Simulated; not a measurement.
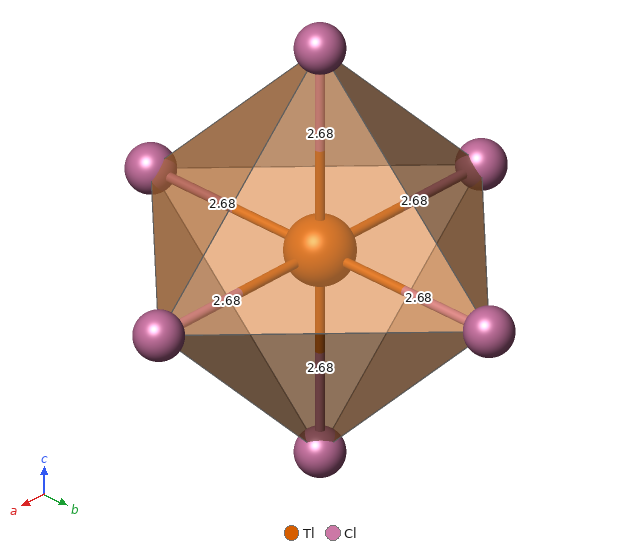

Coordination of Tl in TlCl (Fm-3m); bond lengths in Å. Shape measures S are computed against regular polyhedra or, for capped shapes, the nearer of the equal-edge and equal-bond forms. Origin: the end point of a relaxation (final pressure about 42 GPa) with DFT PBE+D3(BJ), scalar-relativistic, plane waves, PAW.

**What geometry does the central atom have?**

TlCl6: an essentially ideal octahedron (coordination number 6, S = 0.00; next best trigonal prism, S = 16.7).

**Does the central atom sit at the centroid of its ligands?**

Yes, to within 0.01 Å; the site symmetry is m-3m.

The PBE+D3(BJ) cell relaxation behind this (2 atoms in its input) took 17 s (wall time) on one thread (processor not recorded). The program was a development build.
